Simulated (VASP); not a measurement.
## Run report: CsI, optical-spectrum calculation (part 2 of 3)

The same run, continued: CsI (2 atoms in the cell); Kohn-Sham DFT of a periodic cell, BLYP with D3, VASP PAW PBE potentials, recommended, no spin polarisation (VASP 6.6.1); cutoff 520 eV, 6×6×6 k-mesh, Gaussian smearing of 0.05 eV. The structure derives from a Materials Project entry. Some settings of this run were made unusual or wrong on purpose.

Geometry of the input (Å; fractional positions):
```
0.0000  3.9051  3.9051
3.9051  0.0000  3.9051
3.9051  3.9051  0.0000
Cs 0.0000  0.0000  0.0000
I  0.5000  0.5000  0.5000
```

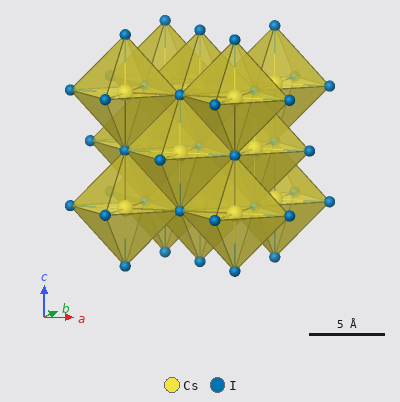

Fig. 1: The input geometry (polyhedral view of the cell 4 times as large as that of the calculation, set on its symmetry axes, seen slightly off an axis; polyhedra are completed across the faces of the cell).

**Parts of OUTCAR, continued**
```
  frequency dependent IMAGINARY DIELECTRIC FUNCTION (independent particle, no local field effects) density-density
     E(ev)      X         Y         Z        XY        YZ        ZX
  --------------------------------------------------------------------------------------------------------------
     0.00000     0.00000     0.00000     0.00000     0.00000     0.00000     0.00000
     0.23976     0.00000     0.00000     0.00000    -0.00000     0.00000    -0.00000
     0.47953     0.00000     0.00000     0.00000    -0.00000    -0.00000    -0.00000
     0.71929     0.00000     0.00000     0.00000    -0.00000    -0.00000    -0.00000
     0.95905     0.00000     0.00000     0.00000    -0.00000    -0.00000    -0.00000
     1.19881     0.00000     0.00000     0.00000    -0.00000    -0.00000    -0.00000
     1.43858     0.00000     0.00000     0.00000    -0.00000    -0.00000    -0.00000
     1.67834     0.00000     0.00000     0.00000    -0.00000    -0.00000    -0.00000
     1.91810     0.00000     0.00000     0.00000    -0.00000    -0.00000    -0.00000
     2.15787     0.00000     0.00000     0.00000    -0.00000    -0.00000    -0.00000
     2.39763     0.00000     0.00000     0.00000    -0.00000    -0.00000    -0.00000
     2.63739     0.00000     0.00000     0.00000    -0.00000    -0.00000    -0.00000
     2.87715     0.00000     0.00000     0.00000    -0.00000    -0.00000    -0.00000
     3.11692     0.00000     0.00000     0.00000    -0.00000    -0.00000    -0.00000
     3.35668     0.00000     0.00000     0.00000    -0.00000    -0.00000    -0.00000
     3.59644     0.00000     0.00000     0.00000    -0.00000    -0.00000    -0.00000
     3.83621     0.00000     0.00000     0.00000    -0.00000    -0.00000    -0.00000
     4.07597     0.00000     0.00000     0.00000    -0.00000    -0.00000    -0.00000
     4.31573     0.00000     0.00000     0.00000    -0.00000    -0.00000    -0.00000
     4.55549     0.00000     0.00000     0.00000    -0.00000    -0.00000    -0.00000
     4.79526     0.00000     0.00000     0.00000    -0.00000    -0.00000    -0.00000
     5.03502     0.00000     0.00000     0.00000    -0.00000    -0.00000    -0.00000
     5.27478     0.00000     0.00000     0.00000    -0.00000    -0.00000    -0.00000
     5.51455     0.00000     0.00000     0.00000    -0.00000    -0.00000    -0.00000
     5.75431     0.00000     0.00000     0.00000    -0.00000    -0.00000    -0.00000
     5.99407     0.00000     0.00000     0.00000    -0.00000    -0.00000    -0.00000
     6.23384     0.00000     0.00000     0.00000    -0.00000    -0.00000    -0.00000
     6.47360     0.00000     0.00000     0.00000    -0.00000    -0.00000    -0.00000
     6.71336     0.00000     0.00000     0.00000    -0.00000    -0.00000    -0.00000
     6.95312     0.00000     0.00000     0.00000    -0.00000    -0.00000    -0.00000
     7.19289     0.00000     0.00000     0.00000    -0.00000    -0.00000    -0.00000
     7.43265     0.00000     0.00000     0.00000    -0.00000    -0.00000    -0.00000
     7.67241     0.00000     0.00000     0.00000    -0.00000    -0.00000    -0.00000
     7.91218     0.00000     0.00000     0.00000    -0.00000    -0.00000    -0.00000
     8.15194     0.00000     0.00000     0.00000    -0.00000    -0.00000    -0.00000
     8.39170     0.00000     0.00000     0.00000    -0.00000    -0.00000    -0.00000
     8.63146     0.00000     0.00000     0.00000    -0.00000    -0.00000    -0.00000
     8.87123     0.00000     0.00000     0.00000    -0.00000    -0.00000    -0.00000
     9.11099     0.00000     0.00000     0.00000    -0.00000    -0.00000    -0.00000
     9.35075     0.00000     0.00000     0.00000     0.00000    -0.00000    -0.00000
     9.59052     0.00000     0.00000     0.00000     0.00000    -0.00000    -0.00000
     9.83028     0.00000     0.00000     0.00000     0.00000    -0.00000    -0.00000
    10.07004     0.00000     0.00000     0.00000     0.00000    -0.00000    -0.00000
    10.30980     0.00000     0.00000     0.00000    -0.00000    -0.00000    -0.00000
    10.54957     0.00000     0.00000     0.00000    -0.00000    -0.00000    -0.00000
    10.78933     0.00000     0.00000     0.00000     0.00000    -0.00000    -0.00000
    11.02909     0.00000     0.00000     0.00000     0.00000    -0.00000    -0.00000
    11.26886     0.00000     0.00000     0.00000     0.00000    -0.00000    -0.00000
    11.50862     0.00000     0.00000     0.00000     0.00000    -0.00000    -0.00000
    11.74838     0.00000     0.00000     0.00000     0.00000    -0.00000    -0.00000
    11.98814     0.00000     0.00000     0.00000     0.00000    -0.00000    -0.00000
    12.22791     0.00000     0.00000     0.00000     0.00000    -0.00000    -0.00000
    12.46767     0.00000     0.00000     0.00000     0.00000    -0.00000    -0.00000
    12.70743     0.00000     0.00000     0.00000     0.00000    -0.00000    -0.00000
    12.94720     0.00000     0.00000     0.00000     0.00000    -0.00000    -0.00000
    13.18696     0.00000     0.00000     0.00000     0.00000    -0.00000    -0.00000
    13.42672     0.00000     0.00000     0.00000     0.00000    -0.00000    -0.00000
    13.66648     0.00000     0.00000     0.00000     0.00000    -0.00000    -0.00000
    13.90625     0.00000     0.00000     0.00000     0.00000    -0.00000    -0.00000
    14.14601     0.00000     0.00000     0.00000     0.00000    -0.00000    -0.00000
    14.38577     0.00000     0.00000     0.00000     0.00000    -0.00000    -0.00000
    14.62554     0.00000     0.00000     0.00000     0.00000    -0.00000    -0.00000
    14.86530     0.00000     0.00000     0.00000     0.00000    -0.00000    -0.00000
    15.10506     0.00000     0.00000     0.00000     0.00000    -0.00000    -0.00000
    15.34482     0.00000     0.00000     0.00000     0.00000    -0.00000    -0.00000
    15.58459     0.00000     0.00000     0.00000     0.00000    -0.00000    -0.00000
    15.82435     0.00000     0.00000     0.00000     0.00000    -0.00000    -0.00000
    16.06411     0.00000     0.00000     0.00000     0.00000    -0.00000    -0.00000
    16.30388     0.00000     0.00000     0.00000     0.00000    -0.00000    -0.00000
    16.54364     0.00000     0.00000     0.00000     0.00000    -0.00000    -0.00000
    16.78340     0.00000     0.00000     0.00000     0.00000    -0.00000    -0.00000
    17.02317     0.00000     0.00000     0.00000     0.00000    -0.00000    -0.00000
    17.26293     0.00000     0.00000     0.00000     0.00000    -0.00000    -0.00000
    17.50269     0.00000     0.00000     0.00000     0.00000    -0.00000    -0.00000
    17.74245     0.00000     0.00000     0.00000     0.00000    -0.00000    -0.00000
    17.98222     0.00000     0.00000     0.00000     0.00000    -0.00000    -0.00000
    18.22198     0.00000     0.00000     0.00000     0.00000    -0.00000    -0.00000
    18.46174     0.00000     0.00000     0.00000     0.00000    -0.00000    -0.00000
    18.70151     0.00000     0.00000     0.00000     0.00000    -0.00000    -0.00000
    18.94127     0.00000     0.00000     0.00000     0.00000    -0.00000    -0.00000
    19.18103     0.00000     0.00000     0.00000     0.00000    -0.00000    -0.00000
    19.42079     0.00000     0.00000     0.00000     0.00000    -0.00000    -0.00000
    19.66056     0.00000     0.00000     0.00000     0.00000    -0.00000    -0.00000
    19.90032     0.00000     0.00000     0.00000     0.00000    -0.00000    -0.00000
    20.14008     0.00000     0.00000     0.00000     0.00000    -0.00000    -0.00000
    20.37985     0.00000     0.00000     0.00000     0.00000    -0.00000    -0.00000
    20.61961     0.00000     0.00000     0.00000     0.00000    -0.00000    -0.00000
    20.85937     0.00000     0.00000     0.00000     0.00000    -0.00000    -0.00000
    21.09913     0.00000     0.00000     0.00000     0.00000    -0.00000    -0.00000
    21.33890     0.00000     0.00000     0.00000     0.00000    -0.00000    -0.00000
    21.57866     0.00000     0.00000     0.00000     0.00000    -0.00000    -0.00000
    21.81842     0.00000     0.00000     0.00000     0.00000    -0.00000    -0.00000
    22.05819     0.00000     0.00000     0.00000     0.00000    -0.00000    -0.00000
    22.29795     0.00000     0.00000     0.00000     0.00000    -0.00000    -0.00000
    22.53771     0.00000     0.00000     0.00000     0.00000    -0.00000    -0.00000
    22.77747     0.00000     0.00000     0.00000     0.00000    -0.00000    -0.00000
    23.01724     0.00000     0.00000     0.00000     0.00000    -0.00000    -0.00000
    23.25700     0.00000     0.00000     0.00000     0.00000    -0.00000    -0.00000
    23.49676     0.00000     0.00000     0.00000     0.00000    -0.00000    -0.00000
    23.73653     0.00000     0.00000     0.00000     0.00000    -0.00000    -0.00000

  frequency dependent      REAL DIELECTRIC FUNCTION (independent particle, no local field effects) density-density
     E(ev)        X           Y           Z          XY          YZ          ZX
  --------------------------------------------------------------------------------------------------------------
     0.00000     1.00000     1.00000     1.00000    -0.00000    -0.00000    -0.00000
     0.23976     1.00000     1.00000     1.00000    -0.00000    -0.00000    -0.00000
     0.47953     1.00000     1.00000     1.00000    -0.00000    -0.00000    -0.00000
     0.71929     1.00000     1.00000     1.00000     0.00000    -0.00000    -0.00000
     0.95905     1.00000     1.00000     1.00000     0.00000    -0.00000    -0.00000
     1.19881     1.00000     1.00000     1.00000     0.00000    -0.00000    -0.00000
     1.43858     1.00000     1.00000     1.00000     0.00000    -0.00000    -0.00000
     1.67834     1.00000     1.00000     1.00000     0.00000    -0.00000    -0.00000
     1.91810     1.00000     1.00000     1.00000     0.00000    -0.00000    -0.00000
     2.15787     1.00000     1.00000     1.00000     0.00000    -0.00000    -0.00000
     2.39763     1.00000     1.00000     1.00000     0.00000    -0.00000    -0.00000
     2.63739     1.00000     1.00000     1.00000     0.00000    -0.00000    -0.00000
     2.87715     1.00000     1.00000     1.00000     0.00000    -0.00000    -0.00000
     3.11692     1.00000     1.00000     1.00000     0.00000    -0.00000    -0.00000
     3.35668     1.00000     1.00000     1.00000     0.00000    -0.00000    -0.00000
     3.59644     1.00000     1.00000     1.00000     0.00000    -0.00000    -0.00000
     3.83621     1.00000     1.00000     1.00000     0.00000    -0.00000    -0.00000
     4.07597     1.00000     1.00000     1.00000     0.00000    -0.00000    -0.00000
     4.31573     1.00000     1.00000     1.00000     0.00000    -0.00000    -0.00000
     4.55549     1.00000     1.00000     1.00000     0.00000    -0.00000    -0.00000
     4.79526     1.00000     1.00000     1.00000     0.00000    -0.00000    -0.00000
     5.03502     1.00000     1.00000     1.00000     0.00000    -0.00000    -0.00000
     5.27478     1.00000     1.00000     1.00000     0.00000    -0.00000    -0.00000
     5.51455     1.00000     1.00000     1.00000     0.00000    -0.00000    -0.00000
     5.75431     1.00000     1.00000     1.00000     0.00000    -0.00000    -0.00000
     5.99407     1.00000     1.00000     1.00000     0.00000    -0.00000    -0.00000
     6.23384     1.00000     1.00000     1.00000     0.00000    -0.00000    -0.00000
     6.47360     1.00000     1.00000     1.00000     0.00000    -0.00000    -0.00000
     6.71336     1.00000     1.00000     1.00000     0.00000    -0.00000    -0.00000
     6.95312     1.00000     1.00000     1.00000     0.00000    -0.00000    -0.00000
     7.19289     1.00000     1.00000     1.00000     0.00000    -0.00000    -0.00000
     7.43265     1.00000     1.00000     1.00000     0.00000    -0.00000    -0.00000
     7.67241     1.00000     1.00000     1.00000     0.00000    -0.00000    -0.00000
     7.91218     1.00000     1.00000     1.00000     0.00000    -0.00000    -0.00000
     8.15194     1.00000     1.00000     1.00000     0.00000    -0.00000    -0.00000
     8.39170     1.00000     1.00000     1.00000     0.00000    -0.00000    -0.00000
     8.63146     1.00000     1.00000     1.00000     0.00000    -0.00000    -0.00000
     8.87123     1.00000     1.00000     1.00000     0.00000    -0.00000    -0.00000
     9.11099     1.00000     1.00000     1.00000     0.00000    -0.00000    -0.00000
     9.35075     1.00000     1.00000     1.00000     0.00000    -0.00000    -0.00000
     9.59052     1.00000     1.00000     1.00000     0.00000    -0.00000    -0.00000
     9.83028     1.00000     1.00000     1.00000     0.00000    -0.00000    -0.00000
    10.07004     1.00000     1.00000     1.00000     0.00000    -0.00000    -0.00000
    10.30980     1.00000     1.00000     1.00000    -0.00000     0.00000     0.00000
    10.54957     1.00000     1.00000     1.00000    -0.00000     0.00000     0.00000
    10.78933     1.00000     1.00000     1.00000    -0.00000     0.00000     0.00000
    11.02909     1.00000     1.00000     1.00000    -0.00000     0.00000     0.00000
    11.26886     1.00000     1.00000     1.00000    -0.00000     0.00000     0.00000
    11.50862     1.00000     1.00000     1.00000    -0.00000     0.00000     0.00000
    11.74838     1.00000     1.00000     1.00000    -0.00000     0.00000     0.00000
    11.98814     1.00000     1.00000     1.00000    -0.00000     0.00000     0.00000
    12.22791     1.00000     1.00000     1.00000    -0.00000     0.00000     0.00000
    12.46767     1.00000     1.00000     1.00000    -0.00000     0.00000     0.00000
    12.70743     1.00000     1.00000     1.00000    -0.00000     0.00000     0.00000
    12.94720     1.00000     1.00000     1.00000    -0.00000     0.00000     0.00000
    13.18696     1.00000     1.00000     1.00000    -0.00000     0.00000     0.00000
    13.42672     1.00000     1.00000     1.00000    -0.00000     0.00000     0.00000
    13.66648     1.00000     1.00000     1.00000    -0.00000     0.00000     0.00000
    13.90625     1.00000     1.00000     1.00000    -0.00000     0.00000     0.00000
    14.14601     1.00000     1.00000     1.00000    -0.00000     0.00000     0.00000
    14.38577     1.00000     1.00000     1.00000    -0.00000     0.00000     0.00000
    14.62554     1.00000     1.00000     1.00000    -0.00000     0.00000     0.00000
    14.86530     1.00000     1.00000     1.00000    -0.00000     0.00000     0.00000
    15.10506     1.00000     1.00000     1.00000    -0.00000     0.00000     0.00000
    15.34482     1.00000     1.00000     1.00000    -0.00000     0.00000     0.00000
    15.58459     1.00000     1.00000     1.00000    -0.00000     0.00000     0.00000
    15.82435     1.00000     1.00000     1.00000    -0.00000     0.00000     0.00000
    16.06411     1.00000     1.00000     1.00000    -0.00000     0.00000     0.00000
    16.30388     1.00000     1.00000     1.00000    -0.00000     0.00000     0.00000
    16.54364     1.00000     1.00000     1.00000    -0.00000     0.00000     0.00000
    16.78340     1.00000     1.00000     1.00000    -0.00000     0.00000     0.00000
    17.02317     1.00000     1.00000     1.00000    -0.00000     0.00000     0.00000
    17.26293     1.00000     1.00000     1.00000    -0.00000     0.00000     0.00000
    17.50269     1.00000     1.00000     1.00000    -0.00000     0.00000     0.00000
    17.74245     1.00000     1.00000     1.00000    -0.00000     0.00000     0.00000
    17.98222     1.00000     1.00000     1.00000    -0.00000     0.00000     0.00000
    18.22198     1.00000     1.00000     1.00000    -0.00000     0.00000     0.00000
    18.46174     1.00000     1.00000     1.00000    -0.00000     0.00000     0.00000
    18.70151     1.00000     1.00000     1.00000    -0.00000     0.00000     0.00000
    18.94127     1.00000     1.00000     1.00000    -0.00000     0.00000     0.00000
    19.18103     1.00000     1.00000     1.00000    -0.00000     0.00000     0.00000
    19.42079     1.00000     1.00000     1.00000    -0.00000     0.00000     0.00000
    19.66056     1.00000     1.00000     1.00000    -0.00000     0.00000     0.00000
    19.90032     1.00000     1.00000     1.00000    -0.00000     0.00000     0.00000
    20.14008     1.00000     1.00000     1.00000    -0.00000     0.00000     0.00000
    20.37985     1.00000     1.00000     1.00000    -0.00000     0.00000     0.00000
    20.61961     1.00000     1.00000     1.00000    -0.00000     0.00000     0.00000
    20.85937     1.00000     1.00000     1.00000    -0.00000     0.00000     0.00000
    21.09913     1.00000     1.00000     1.00000    -0.00000     0.00000     0.00000
    21.33890     1.00000     1.00000     1.00000    -0.00000     0.00000     0.00000
    21.57866     1.00000     1.00000     1.00000    -0.00000     0.00000     0.00000
    21.81842     1.00000     1.00000     1.00000    -0.00000     0.00000     0.00000
    22.05819     1.00000     1.00000     1.00000    -0.00000     0.00000     0.00000
    22.29795     1.00000     1.00000     1.00000    -0.00000     0.00000     0.00000
    22.53771     1.00000     1.00000     1.00000    -0.00000     0.00000     0.00000
    22.77747     1.00000     1.00000     1.00000    -0.00000     0.00000     0.00000
    23.01724     1.00000     1.00000     1.00000    -0.00000     0.00000     0.00000
    23.25700     1.00000     1.00000     1.00000    -0.00000     0.00000     0.00000
    23.49676     1.00000     1.00000     1.00000    -0.00000     0.00000     0.00000
    23.73653     1.00000     1.00000     1.00000    -0.00000     0.00000     0.00000
```

Command: `mpirun -np 1 vasp_std > vasp.out`.
